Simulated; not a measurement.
Nudged elastic band of Hf4S8N (part 3 of 4)

Hf4S8N (defect cell, 13 atoms in the cell); DFT PBE+D3(BJ), scalar-relativistic, plane waves, PAW, spin-polarised; cutoff 420 eV, 3×3×3 k-mesh, Gaussian smearing of 0.02 eV, collinear spins. The structure derives from a Materials Project entry. It belongs to a series of runs on one base structure; here: climbing-image band for the jump of N by 2.13 A.

Geometry of the input (Å; fractional positions):
```
3.6059  0.0000  -5.7704
3.6059  0.0000  5.7704
-3.6059  -6.2455  0.0000
Hf 0.5257  0.4781  0.0067
Hf 0.9957  -0.0010  -0.0024
Hf 0.4883  0.4996  0.5045
Hf 1.0021  0.0134  0.5046
S  0.8344  0.5410  0.3783
S  0.2908  0.0409  0.3346
S  0.8059  0.5456  0.8175
S  0.2690  0.0087  0.8174
S  0.7005  0.9339  0.1628
S  0.2261  0.4595  0.1628
S  0.7022  0.9603  0.6654
S  0.2170  0.4596  0.6795
N  0.7515  0.3734  0.1277
```

## The program's output, continued
```
SCF iter   1: F=—  HF=-70504.965822 eV  |F-HF|=—  |Δ(HF+E_count)|=         —  Δρ=2.33e-2 (↑1.77e-2 ↓2.33e-2)  dr2=3.18e0  dr2_m=4.00e-1  M=0.864 μB ∫|m|=0.991 μB  β_m=0.30  ethr=2.03e-3  ⟨swp⟩=1.1  Hψ=12422  notcnv=0
spin=Collinear: Resta preconditioning applied to the charge; magnetization (m = ρ↑ − ρ↓) channel mixes plain (no charge-response kernel on spin).
SCF iter   2: F=—  HF=-70504.832268 eV  |F-HF|=—  |Δ(HF+E_count)|=   1.34e-1  Δρ=1.70e-2 (↑1.24e-2 ↓1.70e-2)  dr2=1.23e0  dr2_m=2.39e-1  M=0.998 μB ∫|m|=1.105 μB  β_m=0.56  ethr=2.03e-3  ⟨swp⟩=2.0  Hψ=3546  notcnv=0
SCF iter   3: F=—  HF=-70505.349837 eV  |F-HF|=—  |Δ(HF+E_count)|=   5.18e-1  Δρ=4.67e-3 (↑4.11e-3 ↓4.67e-3)  dr2=1.52e-1  dr2_m=1.73e-2  M=1.000 μB ∫|m|=1.097 μB  β_m=0.58  ethr=7.86e-4  ⟨swp⟩=3.2  Hψ=5639  notcnv=0  defer=107
SCF iter   4: F=—  HF=-70505.386059 eV  |F-HF|=—  |Δ(HF+E_count)|=   3.62e-2  Δρ=1.62e-3 (↑1.43e-3 ↓1.62e-3)  dr2=1.73e-2  dr2_m=1.91e-3  M=1.000 μB ∫|m|=1.092 μB  β_m=0.66  ethr=9.65e-5  ⟨swp⟩=2.8  Hψ=4872  notcnv=0  defer=299
SCF iter   5: F=—  HF=-70505.391367 eV  |F-HF|=—  |Δ(HF+E_count)|=   5.31e-3  Δρ=5.24e-4 (↑5.24e-4 ↓4.64e-4)  dr2=2.12e-3  dr2_m=1.46e-4  M=1.000 μB ∫|m|=1.090 μB  β_m=0.79  ethr=1.10e-5  ⟨swp⟩=2.0  Hψ=4275  notcnv=0  defer=299
SCF iter   6: F=—  HF=-70505.392360 eV  |F-HF|=—  |Δ(HF+E_count)|=   9.93e-4  Δρ=1.51e-4 (↑1.44e-4 ↓1.51e-4)  dr2=2.92e-4  dr2_m=8.09e-6  M=1.000 μB ∫|m|=1.088 μB  β_m=0.71  ethr=1.35e-6  ⟨swp⟩=2.0  Hψ=4139  notcnv=0  defer=299
SCF iter   7: F=—  HF=-70505.392335 eV  |F-HF|=—  |Δ(HF+E_count)|=   2.50e-5  Δρ=8.36e-5 (↑8.12e-5 ↓8.36e-5)  dr2=8.45e-5  dr2_m=3.15e-6  M=1.000 μB ∫|m|=1.088 μB  β_m=0.71  ethr=1.86e-7  ⟨swp⟩=2.0  Hψ=4475  notcnv=0  defer=299
SCF iter   8: F=—  HF=-70505.426549 eV  |F-HF|=—  |Δ(HF+E_count)|=   3.42e-2  Δρ=1.19e-4 (↑7.91e-5 ↓1.19e-4)  dr2=8.26e-5  dr2_m=9.55e-6  M=1.000 μB ∫|m|=1.088 μB  β_m=0.85  ethr=5.38e-8  ⟨swp⟩=3.0  Hψ=5082  notcnv=0  defer=299
SCF iter   9: F=—  HF=-70505.426561 eV  |F-HF|=—  |Δ(HF+E_count)|=   1.19e-5  Δρ=5.62e-5 (↑3.70e-5 ↓5.62e-5)  dr2=1.82e-5  dr2_m=2.44e-6  M=1.000 μB ∫|m|=1.088 μB  β_m=0.93  ethr=5.26e-8  ⟨swp⟩=2.0  Hψ=4106  notcnv=0  defer=299
SCF iter  10: F=—  HF=-70505.426564 eV  |F-HF|=—  |Δ(HF+E_count)|=   3.66e-6  Δρ=1.14e-5 (↑7.28e-6 ↓1.14e-5)  dr2=1.02e-6  dr2_m=9.21e-8  M=1.000 μB ∫|m|=1.088 μB  β_m=0.96  ethr=1.16e-8  ⟨swp⟩=2.1  Hψ=4114  notcnv=0  defer=299
SCF iter  11: F=—  HF=-70505.426565 eV  |F-HF|=—  |Δ(HF+E_count)|=   1.10e-7  Δρ=3.12e-6 (↑2.14e-6 ↓3.12e-6)  dr2=1.01e-7  dr2_m=4.30e-9  M=1.000 μB ∫|m|=1.088 μB  β_m=0.93  ethr=6.50e-10  ⟨swp⟩=2.0  Hψ=4138  notcnv=0  defer=299
SCF iter  12: F=-70505.426565 eV  HF=-70505.426565 eV  |F-HF|=1.88e-8  |Δ(HF+E_count)|=   2.81e-9  Δρ=8.59e-7 (↑7.66e-7 ↓8.59e-7)  dr2=8.29e-9  dr2_m=1.62e-10  M=1.000 μB ∫|m|=1.088 μB  ethr=6.37e-11  ⟨swp⟩=4.0  Hψ=8432  notcnv=0
SCF 37 converged in 12 iterations: F = -70505.426565 eV  dr2 = 8.29e-9
```

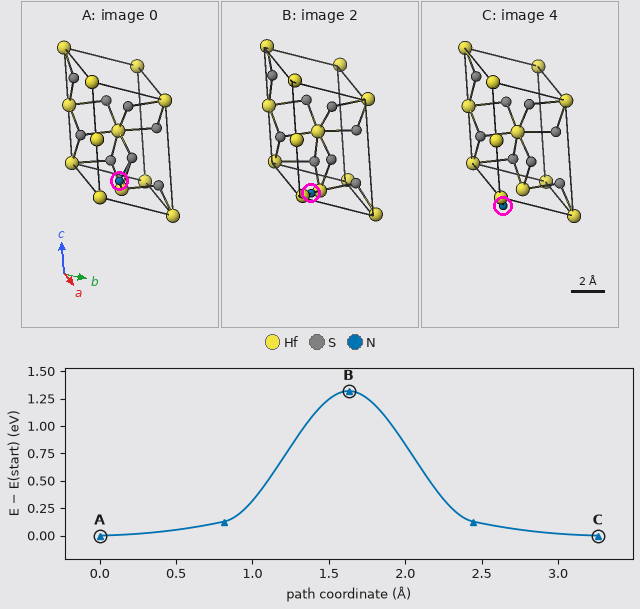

Figure 1. Images of the last band (counted from 0; ball-and-stick, reduced simulation cell, seen slightly off an axis), with the moving atom and its periodic copies ringed, above the energy along the path; the line is a cubic interpolation that uses the forces. The highest image is number 2, 1.320 eV above the start and 1.320 eV above the end (the climbing image); start and end have the same energy. The path is 3.26 Å long, and N13 moves most (2.13 Å). The band converged in 9 iterations. The end points carry forces over 0.1 eV/Å, so they aren't fully relaxed minima and the barriers are approximate.

```
SCF converged after 9 iterations
Magnetization: 1.0000 μB (79.0000 up, 78.0000 down)
Absolute magnetization: 1.1858 μB (∫|ρ↑−ρ↓|, with the PAW one-centre terms)
Spin contamination: 0.0426 ħ² per cell (⟨S²⟩ above its minimum at these occupations)
Per-site moments (μB) at R_I (Å): [(-0.0037428099006105242, 0.9240694507309857), (-0.0037428093319726028, 0.9240694836353771), (0.013720700665057572, 1.0200498513043976), (0.013720702171911965, 1.020049852342549), (-5.332623453913899e-5, 1.0376670273291224), (-0.002104329406505473, 1.020049852342549), (0.034199957369984664, 1.0183993230233066), (0.03420038682392754, 1.018399421198252), (0.0341999626583466, 1.0183993003182352), (0.03420038590854422, 1.018399396755655), (-5.331057729542213e-5, 1.0376670068091873), (-0.002104331213803136, 1.0200498513043976), (0.6752917371774015, 0.9240694507309857)]
Free energy (F): -70504.234928 eV
Harris-Foulkes:  -70504.234928 eV  (|F-HF|=4.37e-10)
Internal energy: -70504.234254 eV  (E = F + TS)
E sigma→0 (E₀):  -70504.234591 eV
Entropy (-TS):   -0.000674 eV (-0.052 meV/atom)
Fermi energy:    9.911271 eV
--- Per-component energies (eV) ---
  E_band       = -673.227679
  E_kinetic    = 2665.647927
  E_local      = -31307.728522  (includes V_loc(G=0)·N_el)
  E_nonlocal   = -4699.034650
  E_hartree    = 14432.742090
  E_xc         = -2035.867462
  E_vxc        = -1838.883130  (∫ρ·V_xc dr)
  E_paw        = -32636.346765  (= ΣΔE_a)
  E_vpaw       = 5641.284274  (= ΣTr[D̂ρ^β])
  E_aug_tail   = 0.000090  (compensation charges beyond the density's cutoff)
  E_ewald      = -16919.287705
  E_disp       = -4.359256  (pairwise vdW)
  E_smearing   = -0.000674  (= −TS)
  E_closure    = 0.000000  (closes the sum)
  Σ components = -70504.234928   (vs F -70504.234928, Δ=0.00e0)
--- Forces (eV/Å), atoms counted from 1 ---
  atom   1  Hf     0.00000048    -0.02097506    -0.00104970
  atom   2  Hf    -0.00000055     0.02097548     0.00104951
  atom   3  Hf    -0.01362194     0.00000261    -0.00001368
  atom   4  Hf     0.01362190    -0.00000287     0.00001366
  atom   5  S     -0.00000162     0.01302582    -0.00378959
  atom   6  S      0.00000585    -0.00544702    -0.00533623
  atom   7  S      0.00598695    -0.00503544     0.00037820
  atom   8  S     -0.00598716    -0.00503275     0.00038140
  atom   9  S     -0.00598779     0.00503541    -0.00037824
  atom  10  S      0.00598774     0.00503236    -0.00038173
  atom  11  S      0.00000138    -0.01302501     0.00378938
  atom  12  S     -0.00000533     0.00544681     0.00533616
  atom  13  N      0.00000013    -0.00000038     0.00000080
  max |Σ_I F_I| component: 6.56e-8 eV/Å
--- Band table (eV; the first three rows and the last of 28) ---
  k-point 0 ↑: bands = ["-51.9517", "-51.9477", "-51.7939", "-51.7924", "-20.7446", "-20.6951", "-20.6574", "-20.6555", "-20.6389", "-20.5820", "-20.5120", "-20.5028", "-20.4868", "-20.4617", "-20.4324", "-20.4174", "-4.3315", "-2.9182", "-2.2375", "-2.1608", "-2.0824", "-2.0507", "-2.0288", "-1.9760", "-1.9648", "-1.9035", "-1.8994", "-1.8978", "-1.8973", "-1.8914", "-1.8912", "-1.8849", "-1.8793", "-1.8660", "-1.8384", "-1.8188", "-1.7809", "-1.7789", "-1.7684", "-1.7635", "-1.7624", "-1.7581", "-1.7468", "-1.7364", "-1.7302", "-1.7126", "-1.6812", "-1.6595", "-1.6050", "-1.5265", "-1.4304", "-1.2802", "-1.2132", "4.4475", "4.8018", "5.0141", "5.2538", "5.5983", "6.0553", "6.1299", "6.5896", "6.6980", "6.8805", "7.2457", "7.2966", "7.6491", "7.8707", "7.8711", "7.9969", "8.0115", "8.1782", "8.5504", "8.7042", "8.8027", "9.1249", "9.2024", "9.2512", "9.5578", "10.0588", "10.4065", "11.5261", "11.7844", "12.1140", "12.1939", "12.2055", "12.7863", "13.7674", "14.1154", "14.3217", "14.3627", "14.5427", "14.6054", "14.7894", "14.9706", "15.1677"]
  k-point 1 ↑: bands = ["-51.9516", "-51.9477", "-51.7939", "-51.7924", "-20.7346", "-20.6715", "-20.6521", "-20.6407", "-20.6337", "-20.5798", "-20.5253", "-20.5251", "-20.5156", "-20.4621", "-20.4310", "-20.4176", "-4.2271", "-2.8945", "-2.4132", "-2.1329", "-2.1224", "-2.0450", "-2.0153", "-1.9934", "-1.9415", "-1.9031", "-1.8993", "-1.8972", "-1.8969", "-1.8915", "-1.8912", "-1.8844", "-1.8792", "-1.8759", "-1.8378", "-1.8358", "-1.7730", "-1.7696", "-1.7607", "-1.7549", "-1.7487", "-1.7454", "-1.7422", "-1.7376", "-1.7206", "-1.7137", "-1.7126", "-1.6447", "-1.5590", "-1.5540", "-1.4108", "-1.3326", "-1.3136", "4.6786", "5.0211", "5.2946", "5.5183", "5.9588", "6.0427", "6.2207", "6.4220", "6.8347", "7.0251", "7.0445", "7.2145", "7.3576", "7.3674", "7.6011", "7.7563", "7.9719", "8.0489", "8.3729", "8.7594", "8.7875", "8.8180", "9.0010", "9.3713", "9.5602", "9.7825", "9.9792", "11.5588", "12.0774", "12.1021", "12.5836", "12.8625", "13.2226", "13.4768", "13.8164", "13.9474", "14.2079", "14.4511", "14.7822", "14.8954", "14.9091", "15.0875"]
  k-point 2 ↑: bands = ["-51.9509", "-51.9485", "-51.7935", "-51.7928", "-20.7088", "-20.6770", "-20.6542", "-20.6495", "-20.6422", "-20.6142", "-20.5188", "-20.5034", "-20.4970", "-20.4786", "-20.4300", "-20.4153", "-4.1820", "-2.8960", "-2.3021", "-2.2032", "-2.1302", "-2.0513", "-2.0236", "-2.0107", "-1.9652", "-1.9020", "-1.8988", "-1.8971", "-1.8918", "-1.8911", "-1.8902", "-1.8859", "-1.8699", "-1.8429", "-1.8342", "-1.8096", "-1.7929", "-1.7823", "-1.7681", "-1.7644", "-1.7530", "-1.7452", "-1.7410", "-1.7372", "-1.7288", "-1.7144", "-1.6855", "-1.6678", "-1.6434", "-1.5609", "-1.4563", "-1.3447", "-1.2776", "4.8527", "4.9658", "5.2895", "5.7623", "5.7974", "6.0966", "6.1787", "6.4139", "6.6901", "6.8704", "7.1269", "7.2217", "7.3180", "7.4534", "7.6631", "7.8002", "8.0363", "8.2031", "8.3282", "8.5494", "8.7390", "8.9209", "9.2189", "9.2993", "9.5174", "9.6070", "9.9209", "11.6629", "11.9966", "12.4895", "12.5951", "12.7383", "13.1726", "13.5189", "13.7418", "14.1589", "14.2953", "14.4293", "14.6832", "14.7311", "15.0008", "15.0639"]
  k-point 13 ↓: bands = ["-51.9432", "-51.9393", "-51.7974", "-51.7960", "-20.7215", "-20.6641", "-20.6379", "-20.6336", "-20.6186", "-20.5664", "-20.5266", "-20.5244", "-20.5142", "-20.4637", "-20.4436", "-20.4284", "-3.3274", "-2.8349", "-2.4029", "-2.2113", "-2.0971", "-2.0568", "-1.9679", "-1.9523", "-1.9226", "-1.9005", "-1.8964", "-1.8953", "-1.8940", "-1.8895", "-1.8885", "-1.8819", "-1.8775", "-1.8724", "-1.8396", "-1.8272", "-1.7716", "-1.7688", "-1.7606", "-1.7555", "-1.7530", "-1.7446", "-1.7439", "-1.7346", "-1.7234", "-1.7153", "-1.7142", "-1.6773", "-1.5723", "-1.5271", "-1.4435", "-1.2288", "-1.2001", "5.0080", "5.0983", "5.4797", "5.8568", "5.9938", "6.1912", "6.3388", "6.5863", "6.7584", "7.0346", "7.2485", "7.2692", "7.3665", "7.4501", "7.7732", "7.8490", "7.9448", "8.0027", "8.3762", "8.5390", "8.8699", "8.9869", "9.0332", "9.2296", "9.4383", "10.3087", "10.7030", "11.6089", "12.1930", "12.2184", "12.7023", "13.1562", "13.5050", "13.7460", "13.9230", "14.1635", "14.2668", "14.4237", "14.5363", "15.0123", "15.2463", "15.2770"]
this run last wrote the band of iteration 9 to [file]
--- NEB band (5 images, 9 band iterations, 304 SCF iterations, 151 more in tests of the images' electronic states and relaxations of end points) ---
  forward barrier  = 1.319538 eV
  backward barrier = 1.319538 eV
  lagrangian_above_aufbau_ev (what the smearing adds, to first order; not taken off the barriers): saddle image -0.000667 eV, end points -0.000665 and -0.000665 eV
  climbing image's point = of an order that was not read
  energies are F+E_penalty+E_count in eV, relative to image 0
  image     s (Å)  Δ vs image 0  max|band force component| (eV/Å)     M (μB)  M_abs (μB)
      0    0.0000      0.000000                                 —    +0.1111      0.1226
      1    0.8150      0.127902                          9.722e-3    +1.0000      1.0900
  *   2    1.6300      1.319538                          2.098e-2    +1.0000      1.1858
      3    2.4451      0.127902                          9.722e-3    +1.0000      1.0900
      4    3.2601     -0.000000                                 —    +0.1111      0.1226
  climbing-image geometry (image 2):
  cell:  # Å, volume = 259.9046 Å³
    - [3.6058628313, 0.0, -5.7703876582]
    - [3.6058628313, 0.0, 5.7703876582]
    - [-3.6058628313, -6.245537629, 0.0]
  atoms:
    - { symbol: Hf, position: [0.5533790404392968, 0.4415583752544012, -0.005062739485633154] }
    - { symbol: Hf, position: [0.9466209652505408, 0.058441630625944374, 0.005062745466912604] }
    - { symbol: Hf, position: [0.4934746115338693, 0.4934754544658445, 0.5000000920232304] }
    - { symbol: Hf, position: [1.0065253805526364, 0.00652454322856455, 0.49999990091169927] }
    - { symbol: S, position: [0.8272701853077676, 0.5338200929573659, 0.3610906943687056] }
    - { symbol: S, position: [0.267348150231785, 0.0445876972953444, 0.3119354644394291] }
    - { symbol: S, position: [0.826609547132692, 0.5923394365861476, 0.8291204391202185] }
    - { symbol: S, position: [0.23678151239746245, 0.002510940752298768, 0.8291209482834295] }
    - { symbol: S, position: [0.6733904549642697, 0.9076605681248631, 0.1708795539662401] }
    - { symbol: S, position: [0.2632184781199658, 0.4974890556743242, 0.17087904166926257] }
    - { symbol: S, position: [0.6727298314589463, 0.9661799005858644, 0.6389093104597166] }
    - { symbol: S, position: [0.23265183810459505, 0.4554122926157354, 0.688064524886031] }
    - { symbol: N, position: [0.7500000045061729, 0.2500000118333011, 2.389075736034456e-8] }
```

## The last band as extended XYZ (Å, eV, eV/Å)
```
13
Lattice="3.6059 0.0000 -5.7704 3.6059 0.0000 5.7704 -3.6059 -6.2455 0.0000" Properties=species:S:1:pos:R:3:forces:R:3 image=0 energy=-70505.55447
Hf    3.5954   -0.0422   -0.2746    0.0001  -0.0361  -0.0708
Hf    3.5955    0.0150   -5.7512    0.0000   0.0005  -0.0121
Hf    1.7430   -3.1512    0.0652   -0.0102  -0.0074   0.0160
Hf    1.8421   -3.1512   -5.7051    0.0100  -0.0072   0.0158
S     3.5955   -2.3627   -1.6931    0.0001   0.0045  -0.0613
S    -0.0104   -2.0900   -1.4419    0.0000   0.0033   0.0037
S     1.9257   -5.1055   -1.5022    0.0296   0.0231  -0.0299
S    -1.9465   -5.1054   -1.5021   -0.0297   0.0230  -0.0303
S     5.3062   -1.0169    1.3468    0.0040  -0.0049   0.0104
S     1.8847   -1.0170    1.3468   -0.0039  -0.0049   0.0104
S     3.5955   -4.1556    1.4896   -0.0002   0.0004   0.0125
S    -0.0104   -4.2437    1.4000    0.0001   0.0020  -0.0027
N     3.5954   -0.7978   -2.1816    0.0000   0.0037   0.1383
13
Lattice="3.6059 0.0000 -5.7704 3.6059 0.0000 5.7704 -3.6059 -6.2455 0.0000" Properties=species:S:1:pos:R:3:forces:R:3 image=1 energy=-70505.42657
Hf    3.6007    0.0074   -0.4953    0.0000  -0.0029   0.0787
Hf    3.6007   -0.0109   -5.2641    0.0000   0.0248  -0.0759
Hf    1.7331   -3.1421    0.0163   -0.0016   0.0102   0.0053
Hf    1.8624   -3.1420   -5.7541    0.0016   0.0102   0.0053
S     3.6007   -2.2051   -1.8832    0.0000   0.0437  -0.0885
S    -0.0052   -1.9626   -1.3279    0.0000   0.0081  -0.0227
S     2.0721   -5.1456   -1.3829   -0.0275   0.0376  -0.0142
S    -2.0825   -5.1457   -1.3829    0.0275   0.0376  -0.0142
S     5.1279   -1.0415    1.3287    0.0204   0.0303  -0.0094
S     2.0734   -1.0415    1.3287   -0.0204   0.0303  -0.0094
S     3.6007   -4.0024    1.5668    0.0000   0.0212  -0.0599
S    -0.0052   -4.2531    1.3315    0.0000   0.0407   0.0172
N     3.6007   -0.6407   -2.4962    0.0000  -0.2919   0.1879
```

A run of the PBE+D3(BJ) path search behind this (13 atoms in its input) needed 12 min of wall time on 4 threads of Intel Xeon 6975P-C (Granite Rapids), with a peak memory of 3.2 GiB. Command: `dft run input.yaml --threads 4 --pin off --max-ram 10240MiB --backend cpu --events-out ev --progress --plain --runs-dir out`. The host was shared with other jobs. The program was a development build.
